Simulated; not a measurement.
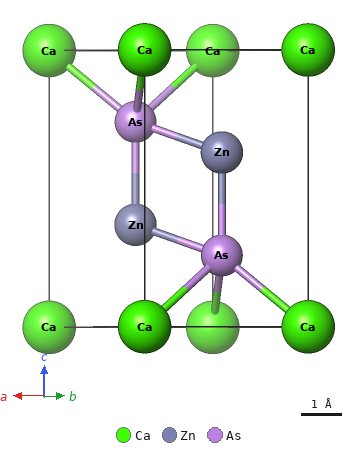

Starting structure of a crystal of CaZn₂As₂ (set up in P-3m1). The picture is a ball-and-stick view of the cell of the calculation, seen from a free direction.

Theory: DFT PBE, scalar-relativistic, plane waves, PAW; settings changed.

Input file:
```yaml
crystal:
  lattice:
    - [4.1620009827, 0.0, 0.0]
    - [-2.0810004914, 3.6043985816, 0.0]
    - [0.0, 0.0, 7.01]
  atoms:
    - { symbol: Ca, position: [0.0, 0.0, 0.0] }
    - { symbol: Zn, position: [0.3333333333, 0.6666666667, 0.6303] }
    - { symbol: Zn, position: [0.6666666667, 0.3333333333, 0.3697] }
    - { symbol: As, position: [0.3333333333, 0.6666666667, 0.2583] }
    - { symbol: As, position: [0.6666666667, 0.3333333333, 0.7417] }
basis:
  ecutwfc: 420
kpoints:
  mp_grid: { grid: [12, 12, 6] }
hamiltonian:
  xc: pbe
scf:
  occupations: { method: gaussian, width: 0.001 }
  mixing: { algorithm: anderson, beta: 0.05 }
output:
  forces: true
  eigenvalues: true
  stress: true
relax:
  adjacent_minimum: "off"
  f_tol: 0.005
  max_steps: 80
  cell: { stress_tol: 0.05 }
```

Launched with:
```bash
dft run input.yaml --threads 1 --pin off --max-ram 2560MiB --backend cpu --events-out ev --progress --plain --runs-dir out
```

What does the optimiser find from here?

Answer. The energy falls by 1.1 meV per atom in 2 accepted moves (3 points after the start). Largest force component: 0.07 eV/Å at the start, 0.0046 eV/Å at the end. Pressure: 1.01 GPa at the start and 0.01 GPa at the end. At 1 point the geometry stayed and the basis and grid were re-selected for the new cell (energy shift of 0.1 meV per atom at most each time). The largest moves relative to the cell, 0.009 Å, are those of Zn2 and Zn3. Zn2 goes along +c. By element the largest moves are Zn 0.009 Å, As 0.003 Å. Ca stays in place. Cell: a = b 4.162 → 4.188 Å (+0.6 %), c 7.010 → 7.030 Å (+0.3 %). Volume +1.5 %. Some distances before and after: Zn2–As4 2.608 → 2.627 Å, Zn2–As5 2.527 → 2.540 Å, Ca1–As4 3.009 → 3.022 Å. The space group stays P-3m1 (No. 164).

History of the run:

| step | E − E(0), meV/atom | largest force component, eV/Å | pressure, GPa | volume, Å³/atom | note |
| --- | --- | --- | --- | --- | --- |
| 0 | 0.00 | 0.0699 | 1.01 | 21.032 |  |
| 1 | -1.01 | 0.0297 | 0.03 | 21.359 |  |
| 2 | -1.03 | 0.0046 | 0.01 | 21.355 |  |
| 3 | -1.13 | 0.0046 | 0.01 | 21.355 | same geometry, new basis |

Run time: the run behind this (5 atoms in its input) needed 86 s (wall time) on one thread of Intel Xeon Platinum 8375C (Ice Lake), with a peak memory of 0.64 GiB. The host was shared with other jobs. The program was a development build.
